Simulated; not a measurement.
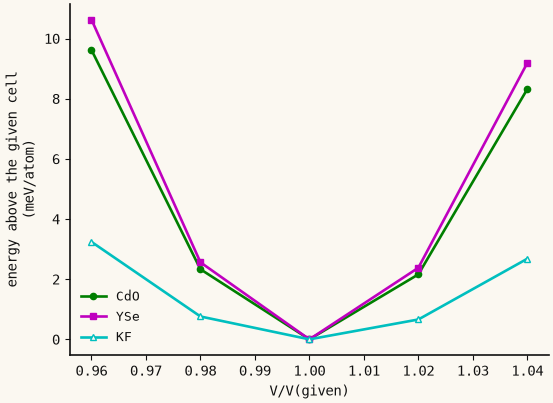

Energy above the given cell against V/V(given), with one curve for each compound, for CdO, KF and YSe (all in space group Fm-3m (No. 225)).

V(given) differs: CdO 13.20 Å³/atom, YSe 23.33 Å³/atom, KF 19.53 Å³/atom.

For CdO, the energy above the given cell is 9.62 meV/atom at V/V(given) 0.96 and 8.32 meV/atom at 1.04; the lowest computed point is at V/V(given) 1.00 (0.00 meV/atom), and no other minimum shows. For YSe, the energy above the given cell is 10.63 meV/atom at V/V(given) 0.96 and 9.19 meV/atom at 1.04; the lowest computed point is at V/V(given) 1.00 (0.00 meV/atom), and no other minimum shows among the points. For KF, the energy above the given cell is 3.24 meV/atom at V/V(given) 0.96 and 2.68 meV/atom at 1.04; the lowest computed point is at V/V(given) 1.00 (0.00 meV/atom), and no other minimum shows among the points.

How it was computed, with an electronic-structure code: plane-wave density functional theory, PAW datasets, Gaussian smearing 0.05 eV: equation of state, the given zero-pressure cell scaled in volume with shape and atoms relaxed (as far as symmetry leaves them free). Level: PBE with D4, no spin polarisation.

```json
{"setting": "exact exchange fraction", "value": "0"}
{"setting": "fraction rule", "value": "fixed"}
{"setting": "exchange screening", "value": "0 1/Å"}
{"setting": "wave cutoff", "value": "420 eV"}
{"setting": "k mesh", "value": "8×8×8"}
```

One of the inputs:
```
crystal:
  lattice:
    - [0.0, 2.8573349856, 2.8573349856]
    - [2.8573349856, 0.0, 2.8573349856]
    - [2.8573349856, 2.8573349856, 0.0]
  atoms:
    - { symbol: "Y", position: [0.5, 0.5, 0.5] }
    - { symbol: Se, position: [0.0, 0.0, 0.0] }
basis:
  ecutwfc: 420
  ecutrho_ratio: 4
kpoints:
  mp_grid: { grid: [8, 8, 8] }
hamiltonian:
  xc: pbe
  dispersion: d4
scf:
  occupations: { method: gaussian, width: 0.05 }
output:
  forces: true
  stress: true
  eigenvalues: true
```

Run as:
```bash
dft run input.yaml --threads 4 --pin off --max-ram 8192MiB --backend cpu --events-out ev --progress --plain --runs-dir out
```

Cost: 15 of the runs behind this (inputs of 2 atoms) took 0.45 to 0.57 s of wall time each (median 0.51 s), on 4 threads of Arm Neoverse V1. The hosts were shared, so the times are rough. The program was a development build.
